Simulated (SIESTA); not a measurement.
**Ti: 7 runs along one coordinate**

System: Ti (Fm-3m, 1 atom in the cell).
Method: Kohn-Sham DFT of a periodic cell, LDA, PseudoDojo 0.4 standard, converted to PSML, no spin polarisation (SIESTA 5.4.2).

The 7 runs differ only in the geometry, by an even scaling of the cell at fixed fractional positions. The structure derives from an entry of the Crystallography Open Database.

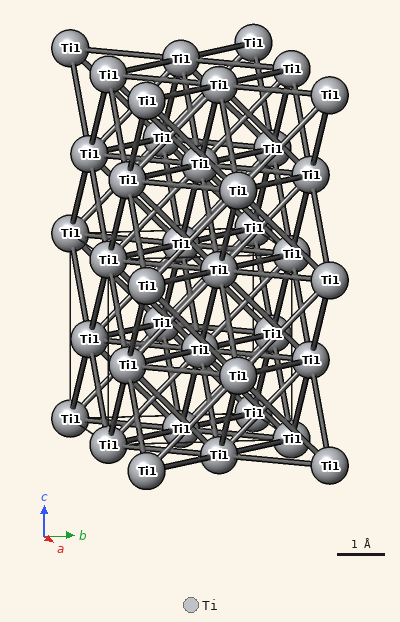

Figure 1. The structure of run 4 (ball-and-stick view of the cell 4 times as large as that of the calculation, set on its symmetry axes, repeated 2 × 1 × 2, seen slightly off an axis; atoms are numbered from 1 in the order of the input). An atom can appear more than once, as a periodic image.

**Input of run 4**
```
SystemName                      Ti
SystemLabel                     Ti
NumberOfSpecies                 1
NumberOfAtoms                   1
%block ChemicalSpeciesLabel
  1  22 Ti
%endblock ChemicalSpeciesLabel

LatticeConstant                 1.0 Ang
%block LatticeVectors
     0.0000000000     2.0300000000     2.0300000000
     2.0300000000     0.0000000000     2.0300000000
     2.0300000000     2.0300000000     0.0000000000
%endblock LatticeVectors
AtomicCoordinatesFormat         Fractional
%block AtomicCoordinatesAndAtomicSpecies
     0.0000000000     0.0000000000     0.0000000000  1  Ti
%endblock AtomicCoordinatesAndAtomicSpecies

%block kgrid.MonkhorstPack
   11   0   0  0.0
    0  11   0  0.0
    0   0  11  0.0
%endblock kgrid.MonkhorstPack
XC.Functional                   LDA
XC.Authors                      PW92
PAO.BasisSize                   DZP
PAO.EnergyShift                 0.003 Ry
Mesh.Cutoff                     800 Ry
OccupationFunction              FD
ElectronicTemperature           0.05 eV
MaxSCFIterations                120
SCF.MustConverge                false
SCF.Mixer.Method                Pulay
SCF.Mixer.Weight                0.25
SCF.Mixer.History               8
SCF.DM.Tolerance                5.0e-05
SCF.H.Tolerance                 1.0e-03 eV
WriteForces                     true
Charge.Mulliken                 end
%block PAO.Basis
  Ti 5
  n=3 0 2
    3.157 0.000
  n=4 0 2
    8.686 0.000
  n=3 1 2
    3.575 0.000
  n=4 1 1
    8.686
  n=3 2 2
    6.229 0.000
%endblock PAO.Basis
```

Command:
```bash
siesta < Ti.fdf > Ti.out 2>&1
```

Run 6 differs from it as follows:
```diff
-     0.0000000000     2.0300000000     2.0300000000
-     2.0300000000     0.0000000000     2.0300000000
-     2.0300000000     2.0300000000     0.0000000000
+     0.0000000000     2.0567135898     2.0567135898
+     2.0567135898     0.0000000000     2.0567135898
+     2.0567135898     2.0567135898     0.0000000000
```

**Results, with one run withheld**

| run | volume per atom (Å³) | free energy per atom, from the lowest run given (meV) | pressure (GPa) |
| --- | --- | --- | --- |
| 1 | 15.727 | 2.95 | 2.79 |
| 2 | 16.062 | 0.00 | 0.12 |
| 3 | 16.396 | 2.37 | −2.37 |
| 4 | 16.731 | 9.63 | −4.56 |
| 5 | 17.065 | 21.43 | −6.66 |
| 6 | 17.400 | ? | ? |
| 7 | 17.735 | 57.04 | −10.27 |

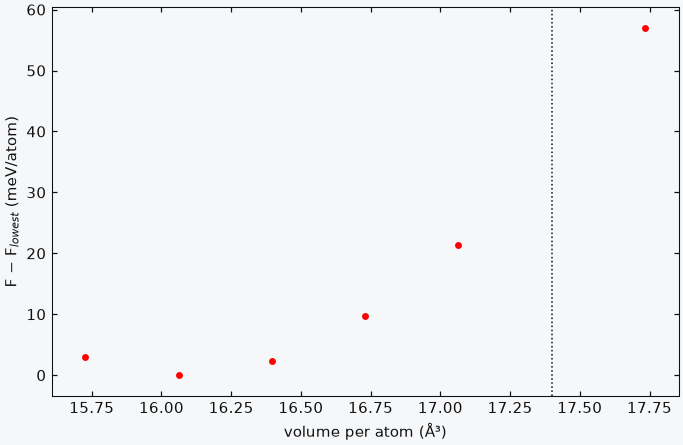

Figure 2. Free energy per atom of the runs given; the dotted line marks run 6.

Fit the runs given and predict run 6.

A cubic polynomial in V^(−2/3) (the Birch–Murnaghan form), fitted to the 6 runs given, misses them by at most 0.03 meV per atom. With x = V^(−2/3) − 0.15369 Å⁻², it reads F = 6.179 − 3759.9 x + 5.7564e+05 x² − 1.5128e+06 x³ (meV per atom). At run 6 it gives 37.33 meV per atom, and the run itself gives 37.34. The slope of the fit gives a pressure −dF/dV of −8.55 GPa there, and the run prints −8.54 GPa. The fit has its minimum at 16.075 Å³ per atom, where V d²F/dV² gives 122 GPa: the bulk modulus at this level, since symmetry fixes the shape and the positions.

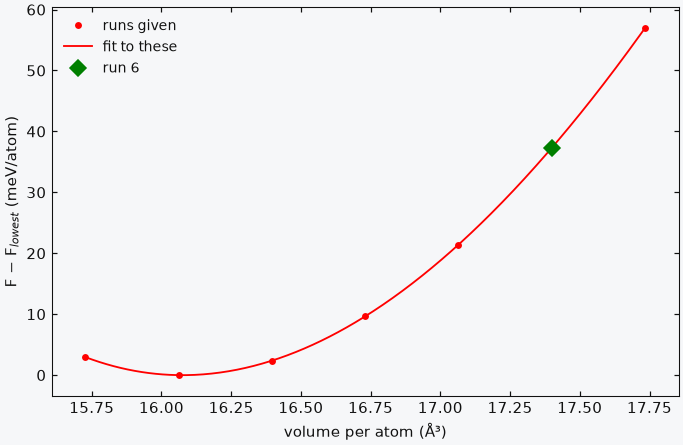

Figure 3. The fit and the withheld run.

**Some lines of the output (run 6)**
```
[...]
outcell: Cell volume (Ang**3)        :     17.4001
stepf: Fermi-Dirac step function
siesta: Etot    =     -1614.104782
siesta: FreeEng =     -1614.114999
        iscf     Eharris(eV)        E_KS(eV)     FreeEng(eV)     dDmax    Ef(eV) dHmax(eV)
siesta: E_KS(eV) =            -1614.5915
siesta: E_KS - E_eggbox =     -1614.5915
siesta: Etot    =     -1614.591457
siesta: FreeEng =     -1614.603251
siesta:         Fermi =      -7.280522
siesta: Cell volume =         17.400088 Ang**3
    Orbital volume contribution        =           1.494042 eV
```

Notes: Points of doubt noted for this run: mulliken charges mean little with such far-reaching orbitals. With a small basis of atomic orbitals these values can differ much from converged plane-wave results.

Cost: 7 timed runs behind this (LDA single point) needed 31 to 41 s of wall time each (median 36 s), on one thread of Arm Neoverse V1. The hosts were shared with other jobs, which can slow a run.
